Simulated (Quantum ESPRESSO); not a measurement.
Single-point calculation, with input and output: PdTe$_{2}$ (part 1 of 3)

PdTe$_{2}$ (P-3m1, 3 atoms in the cell), computed with Kohn-Sham DFT of a periodic cell, LDA, DFT+U, GBRV 1.5 LDA, spin-polarised (Quantum ESPRESSO 7.5).

The structure derives from an entry of the Crystallography Open Database.

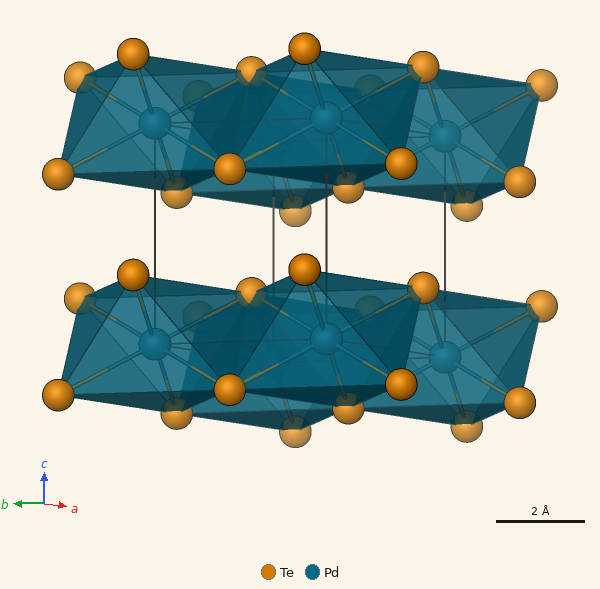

The structure as given in the input (polyhedral view of the cell of the calculation, seen at an oblique angle; polyhedra are completed across the faces of the cell). An atom can appear more than once, as a periodic image.

## Summary

- outcome: converged
- space group (tolerance 0.01 Å): P-3m1 (164)
- electrons treated: 28
- free energy: −3426.9979 eV
- Fermi energy: 9.951 eV
- gap on the k-point mesh: none (metallic)
- net moment of the cell: 0.01 μB
- integrated absolute moment: 0.01 μB
- largest force (length of the vector): 0.568 eV/Å
- hardware: 2 threads of Arm Neoverse V1, 24 GiB of memory available, shared host
- wall time: 2.8 min (CPU time 5.6 min)
- peak memory: 0.44 GiB

## Notes

Notes on the run: negative rho. Points of doubt noted for this run: coarse mesh.

## The input
```
&CONTROL
  calculation = 'scf'
  prefix = 'pwscf'
  outdir = './tmp'
  pseudo_dir = './pseudo'
  tprnfor = .true.
  disk_io = 'nowf'
/
&SYSTEM
  ibrav = 0
  nat = 3
  ntyp = 2
  ecutwfc = 45
  ecutrho = 360
  nbnd = 24
  occupations = 'smearing'
  smearing = 'gaussian'
  degauss = 0.00367493
  nspin = 2
  starting_magnetization(1) = 0
  starting_magnetization(2) = 0.25
  nosym = .true.
  starting_ns_eigenvalue(1,1,2) = 1
  starting_ns_eigenvalue(2,1,2) = 1
  starting_ns_eigenvalue(3,1,2) = 1
  starting_ns_eigenvalue(4,1,2) = 1
  starting_ns_eigenvalue(5,1,2) = 1
  starting_ns_eigenvalue(1,2,2) = 0
  starting_ns_eigenvalue(2,2,2) = 0
  starting_ns_eigenvalue(3,2,2) = 0
  starting_ns_eigenvalue(4,2,2) = 0
  starting_ns_eigenvalue(5,2,2) = 1
/
&ELECTRONS
  conv_thr = 7.5d-07
  electron_maxstep = 100
  mixing_beta = 0.7
  mixing_ndim = 20
  mixing_fixed_ns = 8
/
ATOMIC_SPECIES
Te   127.6000 te_lda_v1.uspp.F.UPF
Pd   106.4200 pd_lda_v1.4.uspp.F.UPF
CELL_PARAMETERS angstrom
   4.0279999100    0.0000000000    0.0000000000
  -2.0139999500    3.4883502500    0.0000000000
   0.0000000000    0.0000000000    5.1180000600
ATOMIC_POSITIONS crystal
Te     0.3333333333    0.6666666667    0.2500000000
Te     0.6666666667    0.3333333333    0.7500000000
Pd     0.0000000000    0.0000000000    0.0000000000
K_POINTS automatic
4 4 3 0 0 0
HUBBARD {ortho-atomic}
U Pd-4d 3.0
```

Launched with:
```bash
OMP_NUM_THREADS=1 mpirun -n 2 pw.x -nk 2 -in pw.in > pw.out
```

## Output
```
This program is part of the open-source Quantum ESPRESSO suite
     for quantum simulation of materials; please cite
         "P. Giannozzi et al., J. Phys.:Condens. Matter 21 395502 (2009);
         "P. Giannozzi et al., J. Phys.:Condens. Matter 29 465901 (2017);
         "P. Giannozzi et al., J. Chem. Phys. 152 154105 (2020);
          URL
     in publications or presentations arising from this work. More details at

     K-points division:     npool     =       2
     Subspace diagonalization in iterative solution of the eigenvalue problem:
     a serial algorithm will be used

     G-vector sticks info
     --------------------
     sticks:   dense  smooth     PW     G-vecs:    dense   smooth      PW
     Sum        1417     721    223                55931    19805    3521

     Using Slab Decomposition

     bravais-lattice index     =            0
     lattice parameter (alat)  =       7.6118  a.u.
     unit-cell volume          =     485.2957 (a.u.)^3
     number of atoms/cell      =            3
     number of atomic types    =            2
     number of electrons       =        28.00
     number of Kohn-Sham states=           24
     kinetic-energy cutoff     =      45.0000  Ry
     charge density cutoff     =     360.0000  Ry
     scf convergence threshold =      7.5E-07
     mixing beta               =       0.7000
     number of iterations used =           20  plain     mixing
     Exchange-correlation=  SLA  PZ   NOGX NOGC
                           (   1   1   0   0   0   0   0)
     Hubbard projectors: ortho-atomic
     Hubbard parameters of DFT+U (Dudarev formulation) in eV:
     U(Pd-4d) =  3.0000

     Internal variables: lda_plus_u =T, lda_plus_u_kind = 0

     Internal variables: orbital_resolved =F, hub_pot_fix =F, apply_U = F

     celldm(1)=   7.611817  celldm(2)=   0.000000  celldm(3)=   0.000000
     celldm(4)=   0.000000  celldm(5)=   0.000000  celldm(6)=   0.000000

     crystal axes: (cart. coord. in units of alat)
               a(1) = (   1.000000   0.000000   0.000000 )
               a(2) = (  -0.500000   0.866025   0.000000 )
               a(3) = (   0.000000   0.000000   1.270606 )

     reciprocal axes: (cart. coord. in units 2 pi/alat)
               b(1) = (  1.000000  0.577350 -0.000000 )
               b(2) = (  0.000000  1.154701  0.000000 )
               b(3) = (  0.000000 -0.000000  0.787026 )

     PseudoPot. # 1 for Te read from file:
     te_lda_v1.uspp.F.UPF
     Pseudo is Ultrasoft + core correction, Zval =  6.0
     Generated by new atomic code, or converted to UPF format
     Using radial grid of  891 points,  5 beta functions with:
                l(1) =   0
                l(2) =   0
                l(3) =   1
                l(4) =   1
                l(5) =   2
     Q(r) pseudized with  6 coefficients,  rinner =    1.800   1.800   1.800
                                                       1.800   1.800

     PseudoPot. # 2 for Pd read from file:
     pd_lda_v1.4.uspp.F.UPF
     Pseudo is Ultrasoft + core correction, Zval = 16.0
     Generated by new atomic code, or converted to UPF format
     Using radial grid of  887 points,  6 beta functions with:
                l(1) =   0
                l(2) =   0
                l(3) =   1
                l(4) =   1
                l(5) =   2
                l(6) =   2
     Q(r) pseudized with  8 coefficients,  rinner =    1.130   1.130   1.130
                                                       1.130   1.130

     atomic species   valence    mass     pseudopotential
     Te                6.00   127.60000     Te( 1.00)
     Pd               16.00   106.42000     Pd( 1.00)

     Starting magnetic structure
     atomic species   magnetization
     Te              0.000
     Pd              0.250

     No symmetry found

   Cartesian axes

     site n.     atom                  positions (alat units)
         1        Te     tau(   1) = (   0.0000000   0.5773503   0.3176515  )
         2        Te     tau(   2) = (   0.5000000   0.2886751   0.9529544  )
         3        Pd     tau(   3) = (   0.0000000   0.0000000   0.0000000  )

     number of k points=    26  Gaussian smearing, width (Ry)=  0.0037
                       cart. coord. in units 2pi/alat
        k(    1) = (   0.0000000   0.0000000   0.0000000), wk =   0.0208333
        k(    2) = (   0.0000000   0.0000000   0.2623421), wk =   0.0416667
        k(    3) = (   0.0000000   0.2886751   0.0000000), wk =   0.0416667
        k(    4) = (   0.0000000   0.2886751   0.2623421), wk =   0.0416667
        k(    5) = (   0.0000000   0.2886751  -0.2623421), wk =   0.0416667
        k(    6) = (   0.0000000  -0.5773503   0.0000000), wk =   0.0208333
        k(    7) = (   0.0000000  -0.5773503   0.2623421), wk =   0.0416667
        k(    8) = (   0.2500000   0.1443376   0.0000000), wk =   0.0416667
        k(    9) = (   0.2500000   0.1443376   0.2623421), wk =   0.0416667
        k(   10) = (   0.2500000   0.1443376  -0.2623421), wk =   0.0416667
        k(   11) = (   0.2500000   0.4330127   0.0000000), wk =   0.0416667
        k(   12) = (   0.2500000   0.4330127   0.2623421), wk =   0.0416667
        k(   13) = (   0.2500000   0.4330127  -0.2623421), wk =   0.0416667
        k(   14) = (   0.2500000  -0.4330127   0.0000000), wk =   0.0416667
        k(   15) = (   0.2500000  -0.4330127   0.2623421), wk =   0.0416667
        k(   16) = (   0.2500000  -0.4330127  -0.2623421), wk =   0.0416667
        k(   17) = (   0.2500000  -0.1443376   0.0000000), wk =   0.0416667
        k(   18) = (   0.2500000  -0.1443376   0.2623421), wk =   0.0416667
        k(   19) = (   0.2500000  -0.1443376  -0.2623421), wk =   0.0416667
        k(   20) = (  -0.5000000  -0.2886751   0.0000000), wk =   0.0208333
        k(   21) = (  -0.5000000  -0.2886751   0.2623421), wk =   0.0416667
        k(   22) = (  -0.5000000   0.0000000   0.0000000), wk =   0.0416667
        k(   23) = (  -0.5000000   0.0000000   0.2623421), wk =   0.0416667
        k(   24) = (  -0.5000000   0.0000000  -0.2623421), wk =   0.0416667
        k(   25) = (  -0.5000000  -0.8660254   0.0000000), wk =   0.0208333
        k(   26) = (  -0.5000000  -0.8660254   0.2623421), wk =   0.0416667

     Dense  grid:    55931 G-vectors     FFT dimensions: (  45,  45,  60)

     Smooth grid:    19805 G-vectors     FFT dimensions: (  36,  36,  45)

     Generating pointlists ...
     new r_m :   0.2718 (alat units)  2.0691 (a.u.) for type    1
     new r_m :   0.2718 (alat units)  2.0691 (a.u.) for type    2

     Initial potential from superposition of free atoms

     starting charge      27.4996, renormalised to      28.0000

     negative rho (up, down):  4.440E-02 2.657E-02
     Number of Hubbard iterations with fixed ns =  8

     STARTING HUBBARD OCCUPATIONS:

     =================== HUBBARD OCCUPATIONS ===================
     ------------------------ ATOM    3 ------------------------
     Tr[ns(  3)] (up, down, total) =   5.00000  4.50000  9.50000
     Atomic magnetic moment for atom   3 =   0.50000
     SPIN  1
     eigenvalues:
       1.000  1.000  1.000  1.000  1.000
     eigenvectors (columns):
       1.000  0.000  0.000  0.000  0.000
       0.000  1.000  0.000  0.000  0.000
       0.000  0.000  1.000  0.000  0.000
       0.000  0.000  0.000  1.000  0.000
       0.000  0.000  0.000  0.000  1.000
     occupation matrix ns (before diag.):
       1.000  0.000  0.000  0.000  0.000
       0.000  1.000  0.000  0.000  0.000
       0.000  0.000  1.000  0.000  0.000
       0.000  0.000  0.000  1.000  0.000
       0.000  0.000  0.000  0.000  1.000
     SPIN  2
     eigenvalues:
       0.900  0.900  0.900  0.900  0.900
     eigenvectors (columns):
       1.000  0.000  0.000  0.000  0.000
       0.000  1.000  0.000  0.000  0.000
       0.000  0.000  1.000  0.000  0.000
       0.000  0.000  0.000  1.000  0.000
       0.000  0.000  0.000  0.000  1.000
     occupation matrix ns (before diag.):
       0.900  0.000  0.000  0.000  0.000
       0.000  0.900  0.000  0.000  0.000
       0.000  0.000  0.900  0.000  0.000
       0.000  0.000  0.000  0.900  0.000
       0.000  0.000  0.000  0.000  0.900

     Number of occupied Hubbard levels =    9.5000

     Atomic wfc used for Hubbard projectors are orthogonalized

     Starting wfcs are   20 randomized atomic wfcs +    4 random wfcs

     Self-consistent Calculation

     iteration #  1     ecut=    45.00 Ry     beta= 0.70
     Davidson diagonalization with overlap
     ethr =  1.00E-02,  avg # of iterations =  6.1

     =================== HUBBARD OCCUPATIONS ===================
     ------------------------ ATOM    3 ------------------------
     Tr[ns(  3)] (up, down, total) =   4.35560  3.60625  7.96185
     Atomic magnetic moment for atom   3 =   0.74935
     SPIN  1
     eigenvalues:
       0.744  0.745  0.953  0.957  0.957
     eigenvectors (columns):
       0.000  0.000 -1.000  0.001  0.001
       0.484 -0.610 -0.001 -0.082 -0.622
      -0.610 -0.484 -0.000 -0.622  0.082
      -0.491 -0.390  0.001  0.772 -0.102
       0.390 -0.491  0.001  0.102  0.772
     occupation matrix ns (before diag.):
       0.953 -0.000  0.000  0.000  0.000
      -0.000  0.828  0.000  0.000 -0.104
       0.000  0.000  0.828 -0.104  0.000
       0.000  0.000 -0.104  0.873  0.000
       0.000 -0.104  0.000  0.000  0.873
     SPIN  2
     eigenvalues:
       0.496  0.496  0.851  0.882  0.882
     eigenvectors (columns):
      -0.000 -0.000  1.000 -0.001  0.000
      -0.281 -0.753  0.000  0.222 -0.551
       0.753 -0.281  0.000  0.551  0.222
       0.557 -0.208 -0.000 -0.746 -0.301
      -0.208 -0.557 -0.000 -0.301  0.746
     occupation matrix ns (before diag.):
       0.851 -0.000 -0.000  0.000  0.000
      -0.000  0.632 -0.000  0.000 -0.184
      -0.000 -0.000  0.632 -0.184  0.000
       0.000  0.000 -0.184  0.745 -0.000
       0.000 -0.184  0.000 -0.000  0.745

     Number of occupied Hubbard levels =    7.9618

     WARNING!!! Modifying starting ns matrices according to input values

     =================== HUBBARD OCCUPATIONS ===================
     ------------------------ ATOM    3 ------------------------
     Tr[ns(  3)] (up, down, total) =   5.00000  1.00000  6.00000
     Atomic magnetic moment for atom   3 =   4.00000
     SPIN  1
     eigenvalues:
       1.000  1.000  1.000  1.000  1.000
     eigenvectors (columns):
       0.043  0.078  0.823 -0.121  0.548
      -0.959 -0.240  0.114  0.088 -0.042
      -0.044  0.001  0.156 -0.889 -0.428
       0.116  0.073  0.528  0.433 -0.718
      -0.251  0.965 -0.078  0.000  0.000
     occupation matrix ns (before diag.):
       1.000  0.000  0.000 -0.000 -0.000
       0.000  1.000 -0.000  0.000 -0.000
       0.000 -0.000  1.000  0.000 -0.000
      -0.000  0.000  0.000  1.000  0.000
      -0.000 -0.000 -0.000  0.000  1.000
     SPIN  2
     eigenvalues:
      -0.000 -0.000  0.000  0.000  1.000
     eigenvectors (columns):
       0.000 -0.004  1.000  0.000  0.000
      -0.663  0.332  0.002 -0.383 -0.551
       0.073 -0.469 -0.002 -0.852  0.222
      -0.355 -0.817 -0.003  0.341 -0.301
      -0.655  0.055  0.000  0.109  0.746
     occupation matrix ns (before diag.):
       0.000 -0.000  0.000 -0.000  0.000
      -0.000  0.304 -0.123  0.166 -0.411
       0.000 -0.123  0.049 -0.067  0.166
      -0.000  0.166 -0.067  0.091 -0.225
       0.000 -0.411  0.166 -0.225  0.556

     Number of occupied Hubbard levels =    6.0000

     RESET ns to initial values (iter <= mixing_fixed_ns)

     negative rho (up, down):  3.813E-02 3.124E-02

     total energy              =    -250.74429683 Ry
     estimated scf accuracy    <       2.24746354 Ry

     total magnetization       =     0.41 Bohr mag/cell
     absolute magnetization    =     1.24 Bohr mag/cell

     iteration #  2     ecut=    45.00 Ry     beta= 0.70
     Davidson diagonalization with overlap
     ethr =  8.03E-03,  avg # of iterations =  2.0

     RESET ns to initial values (iter <= mixing_fixed_ns)

     negative rho (up, down):  3.897E-02 3.373E-02

     total energy              =    -250.76068487 Ry
     estimated scf accuracy    <       6.31745310 Ry

     total magnetization       =     0.04 Bohr mag/cell
     absolute magnetization    =     0.11 Bohr mag/cell

     iteration #  3     ecut=    45.00 Ry     beta= 0.70
     Davidson diagonalization with overlap
     ethr =  8.03E-03,  avg # of iterations =  2.0

     RESET ns to initial values (iter <= mixing_fixed_ns)

     negative rho (up, down):  3.807E-02 3.516E-02

     total energy              =    -251.50384513 Ry
     estimated scf accuracy    <       0.13795360 Ry

     total magnetization       =     0.20 Bohr mag/cell
     absolute magnetization    =     0.67 Bohr mag/cell

     iteration #  4     ecut=    45.00 Ry     beta= 0.70
     Davidson diagonalization with overlap
     ethr =  4.93E-04,  avg # of iterations =  2.8

     RESET ns to initial values (iter <= mixing_fixed_ns)

     negative rho (up, down):  3.743E-02 3.603E-02

     total energy              =    -251.53499893 Ry
     estimated scf accuracy    <       0.01654778 Ry

     total magnetization       =     0.33 Bohr mag/cell
     absolute magnetization    =     0.86 Bohr mag/cell

     iteration #  5     ecut=    45.00 Ry     beta= 0.70
     Davidson diagonalization with overlap
     ethr =  5.91E-05,  avg # of iterations =  6.4

     RESET ns to initial values (iter <= mixing_fixed_ns)

     negative rho (up, down):  3.732E-02 3.618E-02

     total energy              =    -251.53565592 Ry
     estimated scf accuracy    <       0.00257806 Ry

     total magnetization       =     0.33 Bohr mag/cell
     absolute magnetization    =     0.78 Bohr mag/cell

     iteration #  6     ecut=    45.00 Ry     beta= 0.70
     Davidson diagonalization with overlap
     ethr =  9.21E-06,  avg # of iterations =  2.9

     RESET ns to initial values (iter <= mixing_fixed_ns)

     negative rho (up, down):  3.729E-02 3.622E-02

     total energy              =    -251.53626736 Ry
     estimated scf accuracy    <       0.00069755 Ry

     total magnetization       =     0.29 Bohr mag/cell
     absolute magnetization    =     0.74 Bohr mag/cell

     iteration #  7     ecut=    45.00 Ry     beta= 0.70
     Davidson diagonalization with overlap
     ethr =  2.49E-06,  avg # of iterations =  2.7

     RESET ns to initial values (iter <= mixing_fixed_ns)

     negative rho (up, down):  3.728E-02 3.622E-02

     total energy              =    -251.53637467 Ry
     estimated scf accuracy    <       0.00000390 Ry

     total magnetization       =     0.31 Bohr mag/cell
     absolute magnetization    =     0.74 Bohr mag/cell

     iteration #  8     ecut=    45.00 Ry     beta= 0.70
     Davidson diagonalization with overlap
     ethr =  1.39E-08,  avg # of iterations =  4.0

     RESET ns to initial values (iter <= mixing_fixed_ns)

     negative rho (up, down):  3.728E-02 3.622E-02

     total energy              =    -251.53637575 Ry
     estimated scf accuracy    <       0.00000543 Ry

     total magnetization       =     0.31 Bohr mag/cell
     absolute magnetization    =     0.74 Bohr mag/cell

     iteration #  9     ecut=    45.00 Ry     beta= 0.70
     Davidson diagonalization with overlap
     ethr =  1.39E-08,  avg # of iterations =  2.0

     negative rho (up, down):  3.728E-02 3.622E-02

     total energy              =    -251.53637736 Ry
     estimated scf accuracy    <       0.31387786 Ry

     total magnetization       =     0.31 Bohr mag/cell
     absolute magnetization    =     0.74 Bohr mag/cell

     iteration # 10     ecut=    45.00 Ry     beta= 0.70
     Davidson diagonalization with overlap
     ethr =  1.39E-08,  avg # of iterations =  1.0

     negative rho (up, down):  3.728E-02 3.622E-02

     total energy              =    -251.53638069 Ry
     estimated scf accuracy    <       0.31387785 Ry

     total magnetization       =     0.31 Bohr mag/cell
     absolute magnetization    =     0.74 Bohr mag/cell

     iteration # 11     ecut=    45.00 Ry     beta= 0.70
     Davidson diagonalization with overlap
     ethr =  1.39E-08,  avg # of iterations =  1.0

     negative rho (up, down):  3.728E-02 3.623E-02
```
